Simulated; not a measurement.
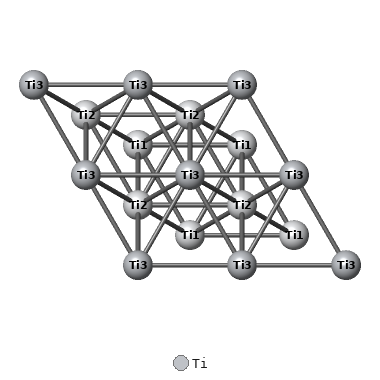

The system is O on a Ti(111) slab cut from the Fm-3m phase, its upper half relaxed before the scan (3 atoms of substrate and one adsorbate in a 1 × 1 cell); the picture shows it without the atoms that are moved over the map. O is moved over the surface cell; relaxed at each place: the height of the adsorbate's atoms; substrate rigid; the origin of the map has the adsorbate above Ti3. Places are given modulo a cell vector. The map is drawn in real space over the plane of the surface. Grid: 6 × 6 points; 10 points were computed and 26 follow by symmetry. All energies are given in eV relative to the lowest grid point. With one adsorbate in each 1 × 1 cell, its nearest image is 2.9 Å away, so neighbouring adsorbates interact. The runs have no spin polarisation; a magnetic state may lie lower. Level of theory: DFT PBE, scalar-relativistic, plane waves, PAW. Settings: cutoff 420 eV, k-mesh 9×9×1, gaussian smearing 0.1 eV, no spin polarisation.

Range: position of O4 along the first surface vector from 0.000 to 0.833; position of O4 along the second surface vector from 0.000 to 0.833.

### What will the energy surface look like?

The lowest grid point is at a threefold hollow over a third-layer Ti atom, (4/6, 2/6) of the cell vectors. A higher local minimum lies near a threefold hollow over a second-layer Ti atom, (2/6, 4/6) of the cell vectors (0.20 eV above the lowest at that grid point). The highest grid point, the top site over a surface Ti atom, (0/6, 0/6) of the cell vectors, lies 2.68 eV above the lowest. On the interpolated surface the easiest way out of the lowest well to the well at a threefold hollow over a second-layer Ti atom, (2/6, 4/6) of the cell vectors passes a barrier of about 0.61 eV. At the lowest point the adsorbate has 3 Ti at 1.91 Å as nearest neighbours, at the highest 1 Ti at 1.60 Å. Its relaxed height above the top atom is 0.91 Å at the lowest and 1.60 Å at the highest point.

```csv
"second ↓, first →",0/6,1/6,2/6,3/6,4/6,5/6
5/6,2.40,1.88,0.79,0.79,1.88,2.40
4/6,1.59,0.79,0.20,0.79,1.59,1.85
3/6,0.59,0.79,0.79,0.59,0.68,0.68
2/6,1.59,1.88,1.59,0.68,0.00,0.68
1/6,2.40,2.40,1.85,0.68,0.68,1.85
0/6,2.68,2.40,1.59,0.59,1.59,2.40
```

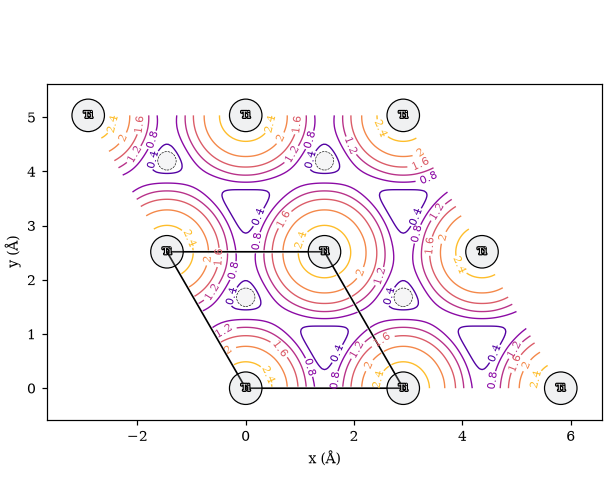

Drawn: contour lines labelled in eV, labelled circles for the atoms of the top layer and small ones for the second layer, the outline of one cell of the 2 × 2 shown. Between grid points the surface is interpolated.

The whole map (10 points run) took 8.4 min on 1 thread of Arm Neoverse V2, on a shared host.

PAW datasets: the set soft_1.
